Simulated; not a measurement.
# GW calculation, with input and output: CaC₂

CaC₂ (Immm, 3 atoms in the cell), computed with G0W0 on r2SCAN, plane waves, norm-conserving pseudopotentials, no spin polarisation.

The structure derives from a Materials Project entry. The geometry comes from this level: r2SCAN. Figures and captions count atoms from 1; the log counts them from 0 in places.

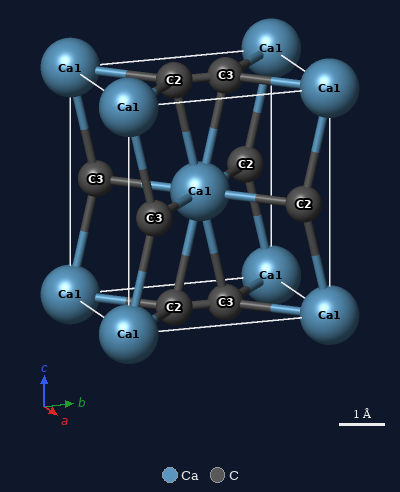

Fig. 1: The structure as given in the input (ball-and-stick view of the cell 2 times as large as that of the calculation, set on its symmetry axes, seen slightly off an axis; atoms are numbered from 1 in the order of the input). Near neighbours in the crystal (not all of them lie inside the picture): Ca has 8 C at 2.62 to 2.74 Å; C has 1 C at 1.25 Å and 4 Ca at 2.62 to 2.74 Å.

**Input**
```yaml
crystal:
  lattice:
    - [-1.8893429012, 2.4353681553, 2.664947542]
    - [1.8893429012, -2.4353681553, 2.664947542]
    - [1.8893429012, 2.4353681553, -2.664947542]
  atoms:
    - { symbol: Ca, position: [0.0, 0.0, 0.0] }
    - { symbol: C, position: [0.3718213169, 0.5, 0.8718213169] }
    - { symbol: C, position: [0.6281786831, 0.5, 0.1281786831] }
kpoints:
  mp_grid: { grid: [4, 4, 4] }
hamiltonian:
  xc: r2scan
  pseudopotentials: { kind: nc }
scf:
  occupations: { method: fixed }
gw:
  n_empty_bands: 184
  ecut_chi: 140
  qp_bands: [v2, c2]
  qp_kpoints: band_edges
  screening: { model: contour_deformation }
```

Machine: 2 threads of AMD EPYC (Zen 3), 24 GiB of memory available, shared host.

Run as:
```bash
dft run input.yaml --threads 2 --pin off --max-ram 3686MiB --backend cpu --events-out ev --progress --plain --runs-dir out
```

**What the program printed**
```
Engine: dft, x86_64-unknown-linux-gnu
Pseudopotentials: kind: nc
Pseudopotential: Ca, nc, valence charge 10, recommended cutoff 1260 eV (normal), Ca.nc.paw
Pseudopotential: C, nc, valence charge 4, recommended cutoff 1200 eV (normal), C.nc.paw
Functional definition: r2SCAN
  parameter k0 = 0.174
  parameter k1 = 0.065
  parameter a1 = 4.9479
  exchange = r2scan_x(k0 = k0, k1 = k1, a1 = a1)
  correlation = r2scan_c
Crystal: 3 atoms, lattice volume = 49.048 Å³
Basis set: ecut = 1260 eV, 4979 PW (Γ)
Bands: 13, of which v1, the nominal top of the filled ones, is band 9 counted from 1 (8 counted from 0)
Symmetry: 8 space group operations
Space group: Immm (ITA 71), of the structure as read, at distance tolerance 3.7e-5 Å
k-points: 18 of 64
Non-local potential: Ca, projectors of the file, l = 0: 2, l = 1: 2, l = 2: 2
Non-local potential: C, projectors of the file, l = 0: 2, l = 1: 2, l = 2: 2
Initial density: superposition of atomic densities (chi_scale 0.1, normalization cell, long waves kept (reshape's long-wave potential 0.00 eV rms))
Initial wavefunctions: pseudopotential atomic-orbital guess
Functional: x = r2scan, c = r2scan; τ floored in thin density (d = 2e-4 eV/Å³)
SCF iter   1: F=—  HF=-1400.740905 eV  |F-HF|=—  |Δ(HF+E_count)|=         —  Δρ=8.61e-2  dr2=3.23e0  dr2_τ=2.05e0  ethr=3.10e-3  ⟨swp⟩=10.2  Hψ=1773  notcnv=0  defer=33
preconditioner: auto → none  [insulator: Δε(μ)=3.540 eV  Ē_g=16.675 eV  n_scr=12 (ndim 8)  ℏωp=21.2 eV  f_vac=0.000  ε∞_Penn≈2.6]
SCF iter   2: F=—  HF=-1399.871807 eV  |F-HF|=—  |Δ(HF+E_count)|=   8.69e-1  Δρ=3.10e-2  dr2=2.77e-1  dr2_τ=8.80e-2  ethr=3.10e-3  ⟨swp⟩=5.6  Hψ=773  notcnv=0  defer=34
SCF iter   3: F=—  HF=-1399.847652 eV  |F-HF|=—  |Δ(HF+E_count)|=   2.42e-2  Δρ=1.27e-2  dr2=3.99e-2  dr2_τ=2.86e-2  ethr=1.54e-3  ⟨swp⟩=6.1  Hψ=583  notcnv=0  defer=34
SCF iter   4: F=—  HF=-1399.847052 eV  |F-HF|=—  |Δ(HF+E_count)|=   6.00e-4  Δρ=2.76e-3  dr2=1.31e-3  dr2_τ=3.40e-4  ethr=2.21e-4  ⟨swp⟩=3.6  Hψ=438  notcnv=0  defer=36
SCF iter   5: F=—  HF=-1399.847503 eV  |F-HF|=—  |Δ(HF+E_count)|=   4.51e-4  Δρ=3.09e-4  dr2=2.11e-5  dr2_τ=9.74e-6  ethr=7.25e-6  ⟨swp⟩=5.4  Hψ=586  notcnv=0  defer=36
SCF iter   6: F=—  HF=-1399.847520 eV  |F-HF|=—  |Δ(HF+E_count)|=   1.70e-5  Δρ=6.25e-5  dr2=1.84e-6  dr2_τ=9.41e-7  ethr=1.17e-7  ⟨swp⟩=4.4  Hψ=536  notcnv=0  defer=36
SCF iter   7: F=-1399.847519 eV  HF=-1399.847519 eV  |F-HF|=9.13e-9  |Δ(HF+E_count)|=   5.85e-7  Δρ=1.30e-5  dr2=7.47e-8  dr2_τ=2.84e-8  ethr=5.56e-10  ⟨swp⟩=14.1  Hψ=2351  notcnv=0
SCF 1 converged in 7 iterations: F = -1399.847519 eV  dr2 = 7.47e-8
```

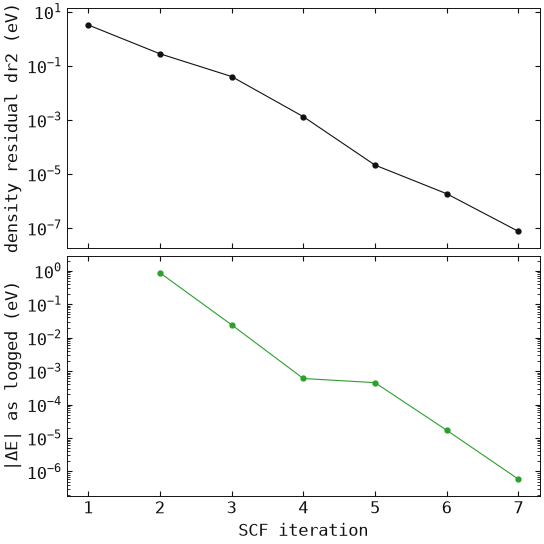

Fig. 2: Convergence of the self-consistent field: density residual dr2 and size of the energy change against the SCF iteration. The residual falls at every step.

```
NSCF: frozen V_eff on 18 k-points
G₀W₀ screening: q 1/18
G₀W₀ screening: q 2/18 (q-point 5)
G₀W₀ screening: q 3/18 (q-point 6)
G₀W₀ screening: q 4/18 (q-point 9)
G₀W₀ screening: q 5/18 (q-point 2)
G₀W₀ screening: q 6/18 (q-point 4)
G₀W₀ screening: q 7/18
G₀W₀ screening: q 8/18 (q-point 13)
G₀W₀ screening: q 9/18 (q-point 14)
G₀W₀ screening: q 10/18 (q-point 16)
G₀W₀ screening: q 11/18 (q-point 3)
G₀W₀ screening: q 12/18 (q-point 8)
G₀W₀ screening: q 13/18 (q-point 10)
G₀W₀ screening: q 14/18 (q-point 11)
G₀W₀ screening: q 15/18 (q-point 12)
G₀W₀ screening: q 16/18 (q-point 15)
G₀W₀ screening: q 17/18
G₀W₀ screening: q 18/18
G₀W₀ self-energy: k 1/12
G₀W₀ self-energy: k 2/12
G₀W₀ self-energy: k 3/12
G₀W₀ self-energy: k 4/12
G₀W₀ self-energy: k 5/12
G₀W₀ self-energy: k 6/12
G₀W₀ self-energy: k 7/12
G₀W₀ self-energy: k 8/12
G₀W₀ self-energy: k 9/12
G₀W₀ self-energy: k 10/12
G₀W₀ self-energy: k 11/12
G₀W₀ self-energy: k 12/12
NSCF: frozen V_eff on 1 k-points
NSCF: frozen V_eff on 1 k-points
NSCF: frozen V_eff on 1 k-points
SCF converged after 7 iterations
Free energy (F): -1399.847519 eV
Harris-Foulkes:  -1399.847519 eV  (|F-HF|=9.13e-9)
Internal energy: -1399.847519 eV  (E = F + TS)
E sigma→0 (E₀):  -1399.847519 eV
Fermi energy:    4.068264 eV
--- Per-component energies (eV) ---
  E_band       = -168.293204
  E_kinetic    = 580.998732
  E_local      = -1215.316034  (includes V_loc(G=0)·N_el)
  E_nonlocal   = 204.845538
  E_hartree    = 293.165651
  E_xc         = -333.273959
  E_vxc        = -345.424712  (∫ρ·V_xc dr)
  E_vtau       = 20.265256  (kinetic-family band-sum trace: ∫τ·v_τ [+ j·A + Jᵃ·Aᵃ] dr)
  E_ewald      = -930.267448
  E_smearing   = -0.000000  (= −TS)
  E_closure    = 0.000000  (closes the sum)
  Σ components = -1399.847519   (vs F -1399.847519, Δ=0.00e0)
--- Band table (eV; the first three rows and the last of 18) ---
  k-point 0: bands = ["-36.0189", "-16.1456", "-16.1357", "-16.0261", "-8.9983", "1.5506", "1.8725", "3.6298", "3.8826", "6.8554", "8.1789", "10.3338", "10.6140"]
  k-point 1: bands = ["-36.0118", "-16.1674", "-16.1523", "-16.0948", "-8.8106", "0.4864", "2.7328", "3.2350", "3.4576", "7.3233", "9.1413", "10.6993", "11.2355"]
  k-point 2: bands = ["-36.0046", "-16.2099", "-16.1688", "-16.1331", "-8.6893", "0.4227", "2.6914", "3.0000", "3.3730", "7.1403", "8.4813", "11.8532", "11.8580"]
  k-point 17: bands = ["-36.0064", "-16.2255", "-16.2254", "-16.0611", "-8.6773", "0.4242", "1.9475", "3.0188", "3.2805", "9.0392", "9.5058", "11.4093", "12.0399"]
--- G₀W₀: contour deformation, 6 samples at zero and on the imaginary axis and 2 off it, 64 q-points, 184 empty bands' worth ---
  eigenvalues of the whole cell's RPA ε∞ on this k-mesh (on a slab, of 1 + 4πα/V) = 3.0557, 3.2242, 3.9048; static W/v taken at q = 0 is 0.297184
  gw.qp_kpoints: band_edges: 12 of 18 stored k-points solved, in 1 pass; an edge of the gap read off the rows below is read off those points alone
    valence top: of the k-points left out ik 11 came nearest to being solved in a further pass, in band 9 (counted from 1, as in the quasiparticle table): it holds the edge there only if its correction is more favourable than any solved in that band by at least 0.561 eV; those differ by 0.146 eV
    conduction bottom: of the k-points left out ik 3 came nearest to being solved in a further pass, in band 10 (counted from 1, as in the quasiparticle table): it holds the edge there only if its correction is more favourable than any solved in that band by at least 0.720 eV; those differ by 0.414 eV
    ik  band        ε_KS         Σx   Σc(E_QP)       V_xc       Z   E_QP_lin       E_QP  E_QP is
     0     8      3.6298   -17.5550     1.6631   -14.8698  0.7759     2.5940     2.6077  root
     0     9      3.8826   -17.3157     1.6240   -14.6980  0.7736     2.8760     2.8889  root
     0    10      6.8554    -6.7723    -3.7447   -11.5931  0.8093     7.9433     7.9315  root
     0    11      8.1789    -8.0375    -4.0372   -13.3754  0.8016     9.4992     9.4795  root
     1     8      3.2350   -17.3568     1.7972   -14.5216  0.7734     2.1817     2.1971  root
     1     9      3.4576   -18.0815     2.3490   -14.7734  0.7665     2.4844     2.4986  root
     1    10      7.3233    -6.6313    -3.8736   -11.5477  0.8093     8.3781     8.3661  root
     1    11      9.1413    -7.9691    -4.1988   -13.3335  0.7915    10.3256    10.3068  root
     2     8      3.0000   -17.4716     1.9401   -14.4608  0.7707     1.9119     1.9294  root
     2     9      3.3730   -19.2405     3.0663   -15.2734  0.7596     2.4583     2.4722  root
     2    10      7.1403    -6.1407    -3.8287   -10.9373  0.8156     8.1181     8.1082  root
     2    11      8.4813    -7.4753    -4.0108   -12.5226  0.7992     9.5305     9.5178  root
     5     8      2.8294   -17.0293     2.0095   -13.9825  0.7665     1.7744     1.7921  root
     5     9      3.6953   -19.5032     3.0256   -15.5682  0.7629     2.7728     2.7860  root
     5    10      8.3679    -6.9084    -4.0730   -12.0064  0.8025     9.4064     9.3929  root
     5    11      9.3677    -7.4513    -4.3768   -12.9760  0.7910    10.5350    10.5155  root
     7     8      2.8807   -17.0082     1.8906   -14.0959  0.7692     1.8425     1.8590  root
     7     9      3.2799   -19.3764     3.1995   -15.1562  0.7610     2.2408     2.2593  root
     7    10      8.9545    -7.2028    -3.9628   -12.1169  0.7915     9.9185     9.9057  root
     7    11     10.9608    -7.4432    -5.2943   -14.1975  0.7868    12.4648    12.4208  root
     9     8      3.1708   -16.9837     1.8331   -14.1592  0.7681     2.1645     2.1795  root
     9     9      3.8821   -19.5733     3.0166   -15.6226  0.7657     2.9345     2.9479  root
     9    10      9.3566    -6.9077    -3.9040   -11.6129  0.7930    10.1666    10.1578  root
     9    11     10.1515    -6.8112    -5.0243   -13.2613  0.8014    11.6109    11.5773  root
    10     8      2.3188   -16.9370     2.1083   -13.7526  0.7640     1.2215     1.2428  root
    10     9      3.4627   -19.4056     3.0798   -15.4275  0.7597     2.5509     2.5645  root
    10    10      8.3901    -7.4064    -4.0496   -12.5438  0.8009     9.4918     9.4779  root
    10    11      8.9677    -7.2104    -4.2949   -12.5863  0.7937    10.0659    10.0486  root
    12     8      3.2264   -17.1152     1.8533   -14.2454  0.7688     2.1944     2.2100  root
    12     9      3.6000   -19.2235     2.9567   -15.3341  0.7632     2.6532     2.6674  root
    12    10      9.2875    -6.1118    -4.3556   -11.4881  0.8140    10.3222    10.3082  root
    12    11     10.0002    -8.2758    -4.6828   -14.3480  0.7830    11.4230    11.3895  root
    14     8      3.2246   -17.0446     1.8224   -14.2311  0.7683     2.2187     2.2335  root
    14     9      4.0683   -19.8781     3.0031   -15.9655  0.7652     3.1464     3.1587  root
    14    10      8.7174    -7.3989    -4.2184   -12.7091  0.7947     9.8261     9.8092  root
    14    11     10.0550    -6.6170    -4.8765   -12.7997  0.8039    11.3881    11.3612  root
    15     8      2.5616   -16.7796     2.1460   -13.5602  0.7641     1.4675     1.4881  root
    15     9      3.6717   -19.3335     2.9614   -15.4369  0.7633     2.7224     2.7365  root
    15    10      9.1368    -6.8958    -4.4341   -12.4711  0.7969    10.2976    10.2778  root
    15    11      9.6375    -7.5109    -4.5593   -13.3055  0.7898    10.8969    10.8727  root
    16     8      2.8061   -17.1716     1.9527   -14.1525  0.7700     1.7218     1.7397  root
    16     9      3.7100   -19.2304     2.8280   -15.4335  0.7650     2.7263     2.7411  root
    16    10      8.7296    -6.8398    -4.4232   -12.4786  0.7953     9.9681     9.9452  root
    16    11     10.0659    -6.5045    -4.6865   -12.3900  0.8068    11.2874    11.2648  root
    17     8      3.0188   -18.6691     3.1007   -14.5865  0.7579     2.0189     2.0370  root
    17     9      3.2805   -17.2503     1.8793   -14.3272  0.7694     2.2204     2.2367  root
    17    10      9.0392    -6.1976    -4.2482   -11.4517  0.8170    10.0581    10.0451  root
    17    11      9.5058    -8.4089    -4.6196   -14.5157  0.7895    11.0268    10.9929  root
```

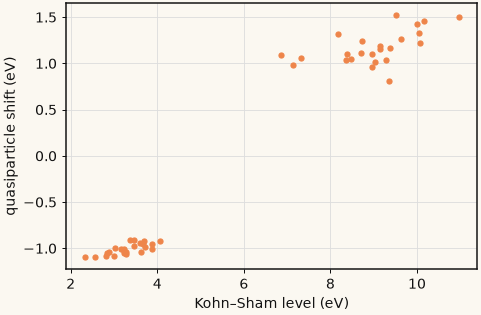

Fig. 3: Quasiparticle corrections (linearised) against the Kohn–Sham levels, for the bands and k-points computed. On this mesh the gap goes from 2.79 to 4.77 eV.

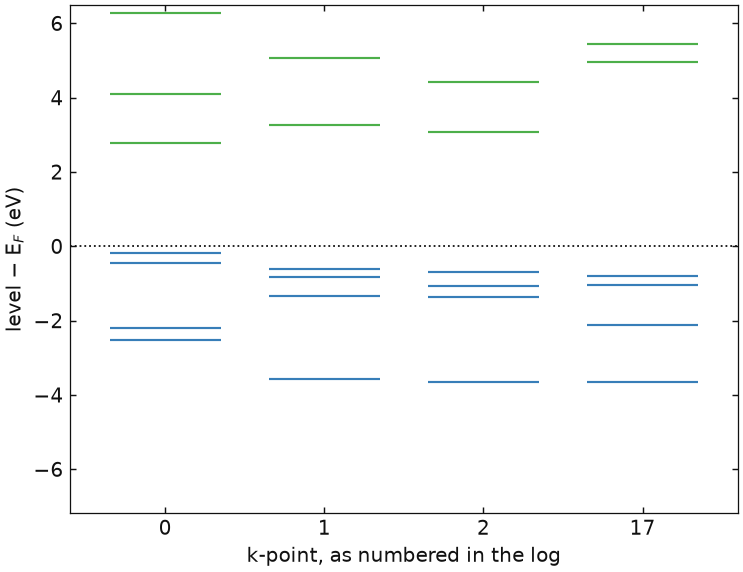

Fig. 4: Kohn–Sham levels near the Fermi level (dotted) at the few k-points that the log prints; levels within 0.02 eV of each other stand side by side. Among these points the highest filled and lowest empty levels are 2.97 eV apart; the gap on the full mesh, 2.79 eV, has an edge at a point that isn't printed.

**Summary**

```tsv
quantity	value
outcome	converged
space group (tolerance 0.01 Å)	Immm (71)
electrons treated	18
free energy	−1399.8475 eV
Fermi energy	4.068 eV
gap on the k-point mesh	2.79 eV
quasiparticle gap on the mesh	4.77 eV
wall time	1.7 min (CPU time 3.2 min)
peak memory	0.86 GiB
```

**Notes**

The GW levels are not extrapolated in basis or mesh.
